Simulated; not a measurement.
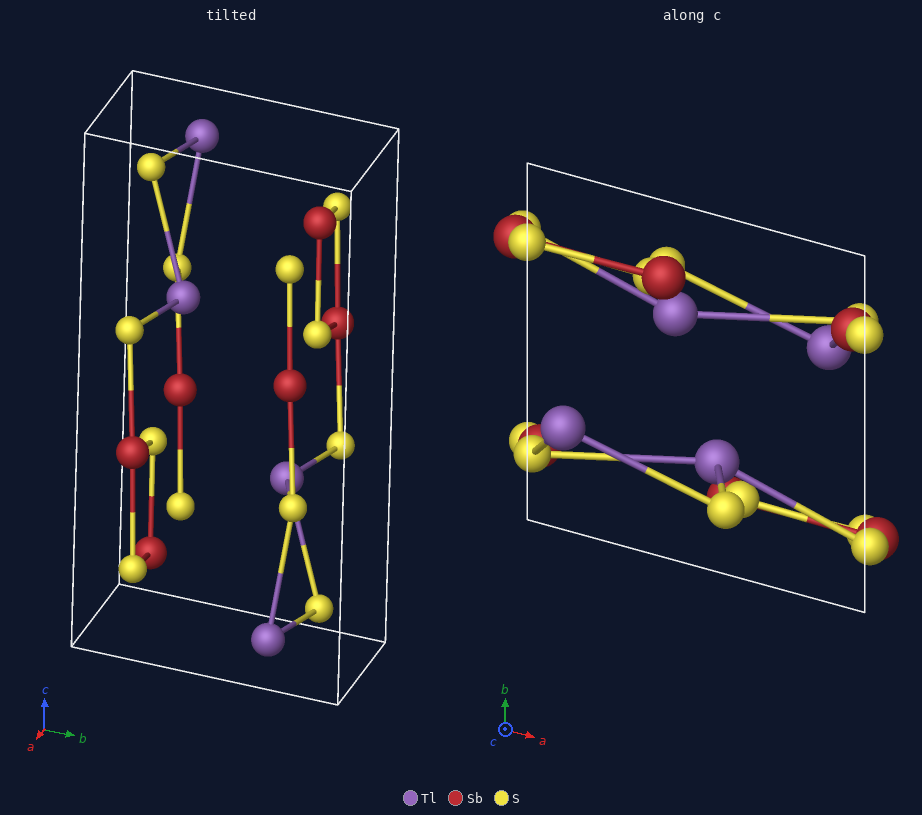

Ball-and-stick representation of a periodic structure, projected slightly off an axis and along the c axis. Lines trace the edges of the conventional unit cell. Cell: a = 6.16 Å, b = 6.33 Å, c = 11.91 Å, α = 101.34°, β = 98.39°, γ = 103.21°.

The structure is a structure as deposited in the Crystallography Open Database, scaled to 101.8 % of the listed volume; no relaxation was done. The program was used for an electronic-structure calculation on it.

**What structure is drawn here?**

The material is TlSbS$_{2}$. The symmetry is that of P-1 (No. 2), on a primitive triclinic lattice. One cell contains 4 Tl, 4 Sb, 8 S, 16 atoms in all. Taking every contact within bonding distance, one finds Tl 4, Sb 4 and S 3 to 5 (mean 4.0).

Computational set-up: unnamed code, DFT, PAW plane waves, PBE, wavefunction cutoff 420 eV, k-points on a 3×3×2 grid, Fermi-Dirac smearing of 0.036 eV, no spin polarisation.

**How large a gap does the method give, if there is one?**

A semiconductor at this level, with a gap of 1.46 eV on the k-mesh.

**State the Bader charges by element.**

Tl +0.59 e; Sb +1.13 e; S -0.86 e.

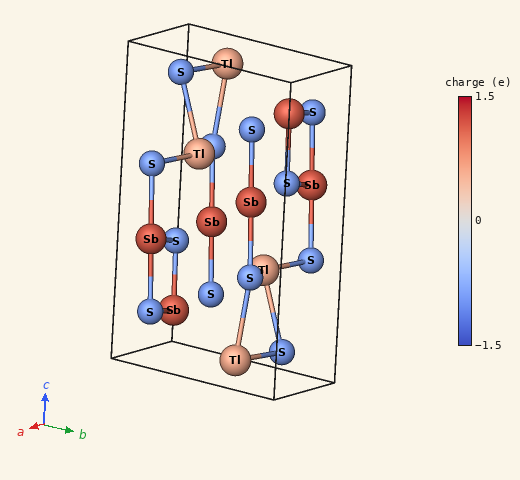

The atoms coloured by those charges. The run's cell of 16 atoms is drawn.

**Is the structure relaxed at this level of theory?**

No. The largest force is 0.29 eV/Å. The pressure is 1.4 GPa, so the cell would expand.

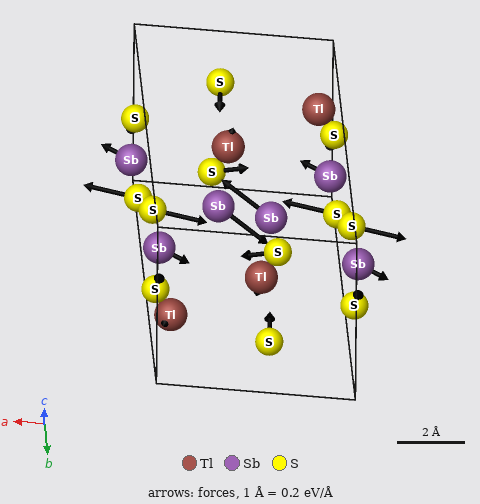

The forces as arrows. The run's cell of 16 atoms is drawn.

Time and hardware: the run behind this (16 atoms in its input) took 2.2 min on one thread (processor not recorded). The program was a development build.
